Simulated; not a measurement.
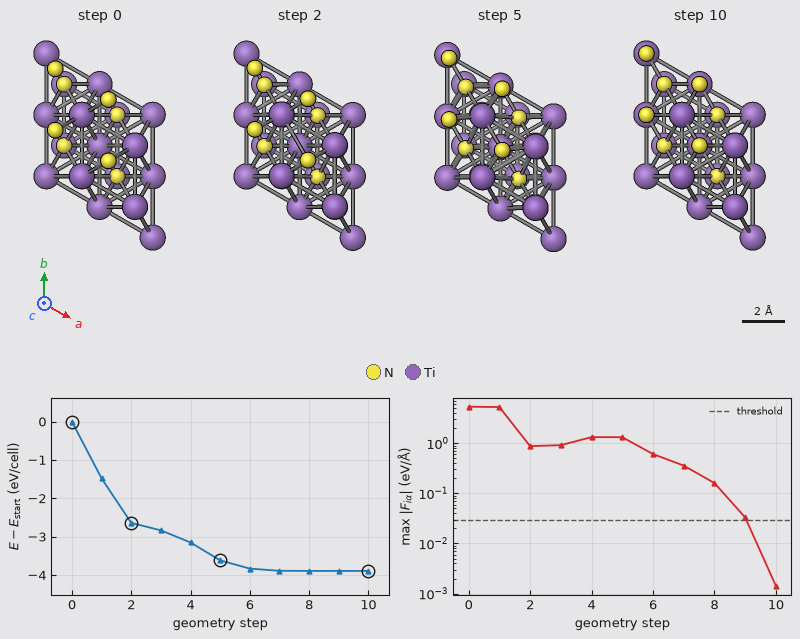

Frames of a constrained relaxation of a slab of composition Ti$_{4}$N$_{5}$ (cut from the Fm-3m phase), marked on the history of the run. A ball-and-stick model of the 2 × 2 repeat of the cell, outlined in the plane, without the vacuum, seen along the c axis.

Case: N put at a bridge Ti-Ti site. The slab is the (1 1 1) face of TiN with N on it. 4 atoms are held fixed.

The calculation used DFT PBEsol, scalar-relativistic, plane waves, PAW. Settings: plane-wave cutoff 420 eV; k-point mesh 12 × 12 × 1; occupations gaussian; smearing width 0.1 eV; no spin polarisation; dipole correction; atoms relaxed in a fixed cell; force threshold 0.03 eV/Å; at most 70 steps.

Describe the path.

An N atom moves most: 1.08 Å at 52° to the normal (−c side). By element the largest moves are N 1.08 Å, Ti 0.34 Å. The lattice vectors keep their values. Among the contacts that change: N–Ti 3.130 → 1.885 Å, N–Ti 2.319 → 1.885 Å, Ti–Ti 2.870 → 3.143 Å, N–Ti 2.017 → 2.283 Å. New near contacts form, among them: N–Ti (3.13 → 1.89 Å). Bond angles that change, for instance: Ti–N–Ti 79.7° → 104.1°, Ti–N–Ti 95.0° → 81.2°, Ti–N–Ti 87.9° → 92.7°. After 10 geometry steps the energy has fallen by 3.892 eV per cell of the calculation. The largest force component left free by the constraints goes from 5.4 to 0.0014 eV/Å. From step 0 to 2: an N atom moves most (0.38 Å), energy −2.639 eV per cell of the calculation. From step 2 to 5: an N atom moves most (0.58 Å), energy −0.976 eV per cell of the calculation. From step 5 to 10: an N atom moves most (0.28 Å), energy −0.276 eV per cell of the calculation.

| step | E − E(0), meV/atom | largest force component, eV/Å |
| --- | --- | --- |
| 0 | 0.00 | 5.3745 |
| 1 | -164.32 | 5.2934 |
| 2 | -293.21 | 0.8769 |
| 3 | -314.84 | 0.9182 |
| 4 | -349.92 | 1.3271 |
| 5 | -401.70 | 1.3240 |
| 6 | -425.67 | 0.6099 |
| 7 | -431.99 | 0.3587 |
| 8 | -432.29 | 0.1609 |
| 9 | -432.38 | 0.0331 |
| 10 | -432.41 | 0.0014 |

Limits of the set-up: the cell has an odd number of electrons but was run without spin polarisation; the periodic images lie only 3.0 Å apart, so the values are limited by the cell's size.

Time and hardware: the PBEsol relaxation behind this (9 atoms in its input) took 2.4 min (wall time) on 2 threads of Intel Xeon 6975P-C (Granite Rapids), with a peak memory of 0.67 GiB. The command was `dft run input.yaml --threads 2 --pin off --max-ram 5120MiB --backend cpu --events-out ev --progress --plain --runs-dir out`. The host was shared with other jobs. The program was a development build.
